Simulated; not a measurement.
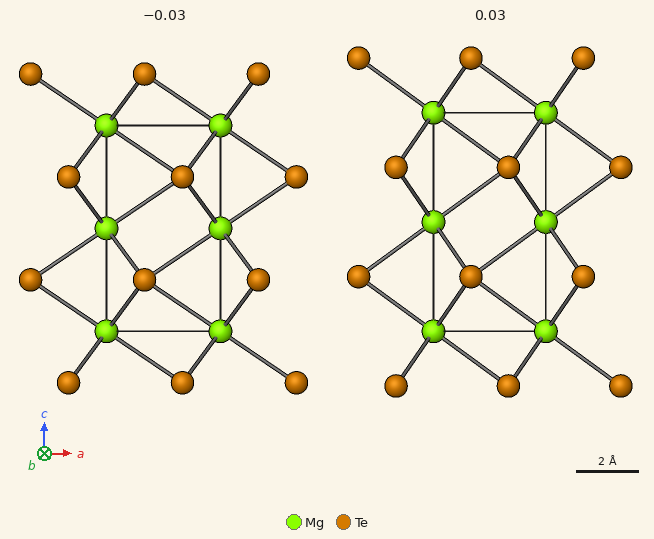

Solid MgTe (set up in P6_3/mmc), under uniaxial strain along c (a, b relaxed, atoms fixed by symmetry), with energies (extrapolated to zero smearing) counted from the relaxed crystal, which is the row at zero. The picture shows the first and the last member. A ball-and-stick model of the cell of the calculation, seen along the b axis.

Computed with an electronic-structure code: DFT PBE, scalar-relativistic, plane waves, PAW. Set-up: plane-wave cutoff 420 eV; k-point mesh 6 × 6 × 4; occupations gaussian; smearing width 0.02 eV; no spin polarisation; force threshold 0.008 eV/Å.

```
strain  energy (meV/atom)  a (Å)  c (Å)  band gap (eV)
 −0.03               6.01  4.265  6.672           0.67
 −0.02               2.65  4.254  6.741           0.72
 −0.01                  ?      ?      ?              ?
   0.0               0.00  4.234  6.878           0.83
  0.01               0.67  4.225  6.947           0.89
  0.02               2.62  4.216  7.016           0.85
  0.03               5.83  4.207  7.085           0.78
```

Q: Estimate the missing row from the others, and compare with the calculation.

A: A parabola through three neighbouring rows (−0.03, −0.02, 0.0) gives, with Lagrange weights, (−0.3333)(6.01) + (1.0000)(2.65) + (0.3333)(0.00) = 0.65 meV/atom. The calculation gives 0.65 meV/atom (a = 4.244 Å, c = 6.810 Å). The estimate is right to the digits shown. For the gap a parabola through the rows −0.03, −0.02, 0.0 gives 0.77 eV, and the calculation 0.78 eV (semilocal gaps, lower than measured ones as a rule). From the first member to the last: Mg–Te 2.974 → 3.006 Å.

The whole series:

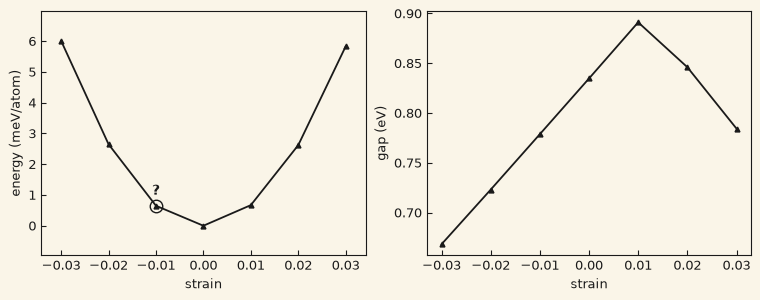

Wall-clock times with 4 atoms in the input, where recorded: PBE single point, 2.1 s on one thread of Intel Xeon 6975P-C (Granite Rapids); PBE cell relaxation (6 runs), 18 to 22 s each on one thread of Arm Neoverse V2. Launch command: `dft run input.yaml --threads 1 --pin off --max-ram 2560MiB --backend cpu --events-out ev --progress --plain --runs-dir out`. Each time covers all that its run computed. The hosts were shared, and the program was a development build.
